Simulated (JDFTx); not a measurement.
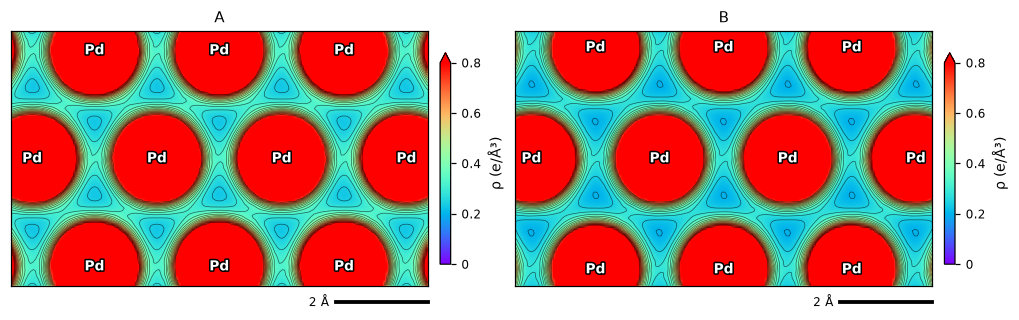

Pd. The valence electron density of two cells that differ in size, on the (100) plane of each (indices in the axes of the calculation cell), at one length scale and on one colour scale; one has 14.2 and the other 15.3 Å³ an atom.

Space group Fm-3m.

Theory: JDFTx, Kohn-Sham DFT of a periodic cell, r2SCAN, SG15-PBE-1.2.

In a pseudopotential calculation such maps are meaningful between the atoms, not at the nuclei.

**Which is the denser cell? Describe the effect of the change.**

Panel A is the smaller cell, by 8 % in volume. From the larger cell to the smaller, the shortest Pd–Pd contact goes from 2.79 to 2.72 Å, and the density at its midpoint from 0.29 to 0.33 e/Å³; the pressure goes from −6 to 10 GPa.

Of two timed runs behind this (r2SCAN equation of state), the shorter needed 71 s of wall time and the longer 1.7 min, on one thread of Intel Xeon 6975P-C (Granite Rapids). The hosts were shared with other jobs, which can slow a run.
